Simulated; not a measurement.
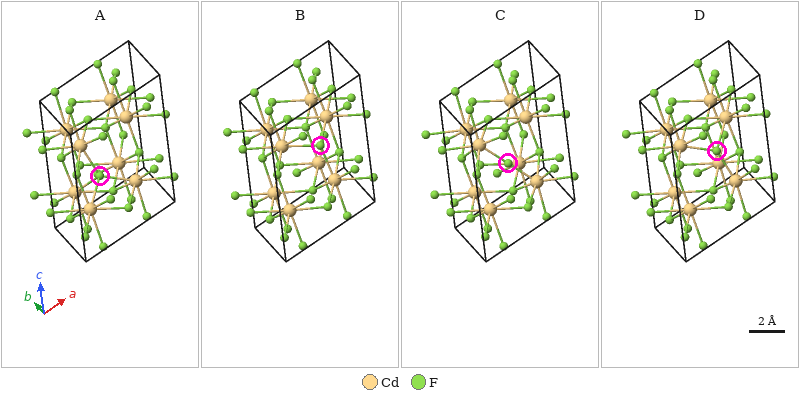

4 geometries from a converged minimum-energy path of a defect cell of composition Cd₈F₁₅ with an F vacancy (23 atoms in the cell), shuffled. The picture is a ball-and-stick view of the reduced simulation cell (origin moved), seen slightly off an axis. The moving atom is ringed, with any periodic copies. Lengths and directions refer to the drawn axes. Bonds to atoms that aren't drawn are left out.

Method: DFT, PAW plane waves, PBE. Settings: plane-wave cutoff 420 eV; k-point mesh 2 × 2 × 2; Gaussian smearing 0.1 eV; 5 movable images; climbing image; force threshold 0.05 eV/Å; iteration limit 40.

> Which frame is the top of the path?

C. In order along the path, whose images run from 0 to 6: B (image 0, 0.00 eV), D (image 1, +0.09 eV), C (image 3, +0.41 eV), A (image 5, +0.09 eV). It is a vacancy jump: a nearby atom moves into the empty site and leaves its own site empty. An F atom travels furthest, 2.51 Å from end to end, along [−1 1 −1], on a straight line. At the highest image its nearest neighbour (Cd) is 2.10 Å away, against 2.29 Å at the start, and the surrounding atoms stand up to 0.17 Å off the mean of their end positions.

Limits of the set-up: the cell has an odd number of electrons but was run without spin polarisation; the k-point mesh may be coarse for a cell with partly filled bands; the periodic images lie only 7.6 Å apart, so the values are limited by the cell's size.

Cost: 3.2 min on 4 threads of Intel(R) Xeon(R) Platinum 8488C (Sapphire Rapids), on a shared host, peak memory 2.5 GiB.
